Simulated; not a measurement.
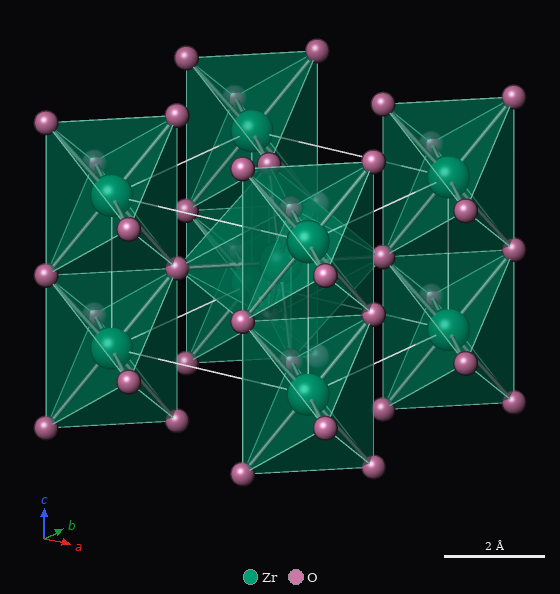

Reference structure: crystalline ZrO₂ (built on the database structure type) at its r2SCAN-relaxed geometry. The picture is a polyhedral view of the cell of the calculation, seen from a free direction.

Theory: DFT, PBE, plane waves, PAW. (plane-wave cutoff 420 eV; k-point mesh 6 × 6 × 8; occupations fermi dirac; smearing width 0.02 eV; no spin polarisation)

Now this is done to it. The cell is strained by +3.3 % along c and none across it (volume +3.3 %). The atoms were relaxed with r2SCAN under that strain, and this is a single point on that geometry.

Q: Predict the response.

A: Among the bonded contacts that change: O–Zr 2.106 → 2.114 to 2.143 Å. The space group stays P4_2/mnm (No. 136). The energy rises by 10.8 meV per atom. The pressure goes from 3.1 to −4.4 GPa. The principal stresses (compression positive) are −10.6 GPa along c and −1.4 GPa across it. The largest forces, 0.016 eV/Å, act on 4 O atoms of the calculation's cell.

Drawn alike, the variant:

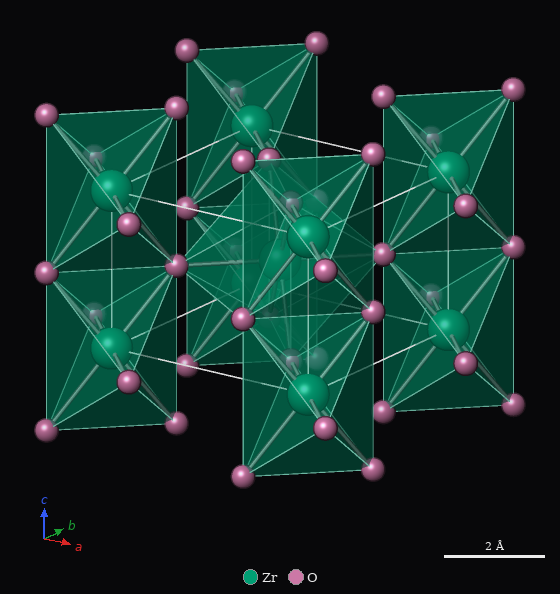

Run times: of two timed runs behind this (PBE single point; inputs of 6 atoms), the shorter needed 2.4 s of wall time and the longer 2.5 s, on 4 threads of Arm Neoverse V2. The hosts were shared with other jobs. The program was a development build.
